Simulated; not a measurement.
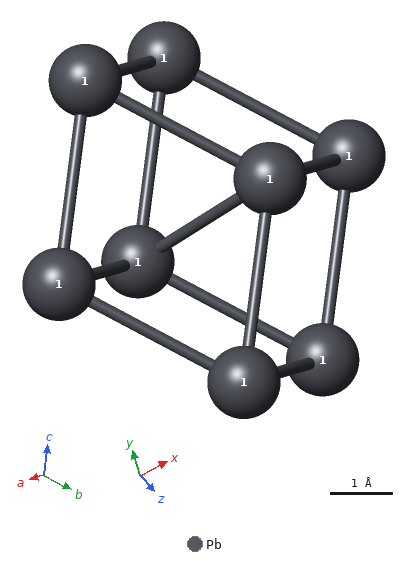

Energy scan for a crystal of Pb (Im-3m), in which the cell is strained in shear in the xy plane, with the atoms kept at their fractional coordinates. x, y and z are the Cartesian axes of the input. The picture shows the reference cell. A ball-and-stick model of the cell of the calculation, seen slightly off an axis.

Computed with an electronic-structure code, DFT LDA, scalar-relativistic, plane waves, PAW. Settings: plane-wave cutoff 420 eV; k-point mesh 18 × 18 × 18; occupations gaussian; smearing width 0.15 eV; no spin polarisation. Energies (free energies at the smearing named) are counted from the cell as listed in its source, which wasn't relaxed.

Input file:
```yaml
crystal:
  lattice:
    - [-1.9796595667, 1.9796595667, 1.9796595667]
    - [1.9796595667, -1.9796595667, 1.9796595667]
    - [1.9796595667, 1.9796595667, -1.9796595667]
  atoms:
    - { symbol: Pb, position: [0.0, 0.0, 0.0] }
basis:
  ecutwfc: 420
kpoints:
  mp_grid: { grid: [18, 18, 18] }
hamiltonian:
  xc: lda
scf:
  occupations: { method: gaussian, width: 0.15 }
output:
  forces: true
  stress: true
  eigenvalues: true
```

### Predict the energy profile (the strain: −0.1000, −0.0750, −0.0500, −0.0250, 0.0000, 0.0125, 0.0250, 0.0375, 0.0500, 0.0625, 0.0750, 0.0875, 0.1000).

```tsv
engineering shear strain	energy change (meV/atom)
−0.1000	14.1
−0.0750	8.3
−0.0500	4.0
−0.0250	1.1
0.0000	0.0
0.0125	0.3
0.0250	1.1
0.0375	2.4
0.0500	4.0
0.0625	6.0
0.0750	8.3
0.0875	11.0
0.1000	14.1
```

Points that are alike by symmetry were computed once.

The lowest computed point lies at the strain 0.00 (0.0 meV/atom). The end points stand at 14.1 meV/atom (−0.10) and 14.1 meV/atom (0.10). The unrelaxed reference is under a pressure of −3.1 GPa. The distortion takes the space group from Im-3m to Fmmm. At the strain −0.10 the cell of the drawing goes a 3.429 → 3.544 Å, b 3.429 → 3.544 Å, c 3.429 → 3.316 Å, γ 109.5° → 112.1°.

Timing: 9 of the runs behind this (LDA single point) took 1.2 to 5.7 s of wall time each (median 5 s), on one thread (processor not recorded). The program was a development build.
